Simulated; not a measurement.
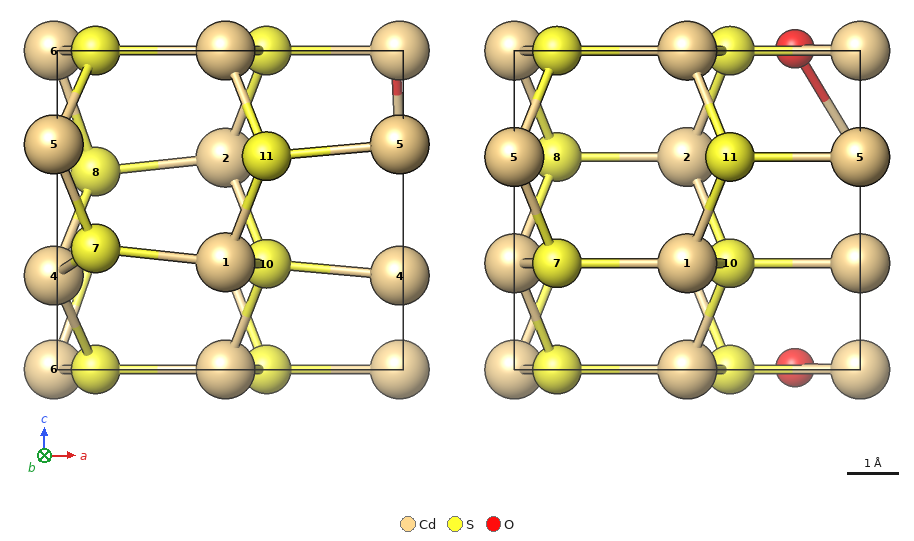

Two geometries of a defect cell of composition Cd6S6O, drawn at one scale. One is the start of a relaxation, the other its converged end. The picture is a ball-and-stick view of the cell of the calculation, seen along the b axis.

Theory: DFT PBE, scalar-relativistic, plane waves, PAW. (plane-wave cutoff 420 eV; k-point mesh 2 × 2 × 2; occupations gaussian; smearing width 0.02 eV; no spin polarisation; atoms relaxed in a fixed cell; force threshold 0.02 eV/Å; at most 60 steps)

Which geometry has the lower energy?

Answer. The left one is the relaxed one. Case: O interstitial, charge +0, atoms relaxed. After 7 geometry steps the energy has fallen by 1.242 eV per cell of the calculation. Largest force component: 0.38 eV/Å at the start, 0.0082 eV/Å at the end. The O atom moves most: 1.13 Å along +a. By element the largest moves are O 1.13 Å, S 0.35 Å, Cd 0.30 Å. The cell stays as it was. Some distances before and after: Cd–O 2.818 → 2.141 Å, Cd–O 2.761 → 2.141 Å, Cd–O 2.659 → 2.141 Å, Cd–S 2.572 → 2.641 Å. Bond angles that change, for instance: Cd–S–Cd 109.7° → 89.2°, S–Cd–S 109.7° → 129.6°, Cd–S–Cd 109.7° → 120.1°.

Limits of the set-up: the k-point mesh may be coarse for a cell with partly filled bands; the periodic images lie only 6.8 Å apart, so the values are limited by the cell's size.

Time and hardware: the PBE relaxation behind this (13 atoms in its input) took 80 s of wall time on 4 threads of AMD EPYC (Zen 3), with a peak memory of 1 GiB. Launch command: `dft run input.yaml --threads 4 --pin off --max-ram 8192MiB --backend cpu --events-out ev --progress --plain --runs-dir out`. The host was shared with other jobs. The program was a development build.
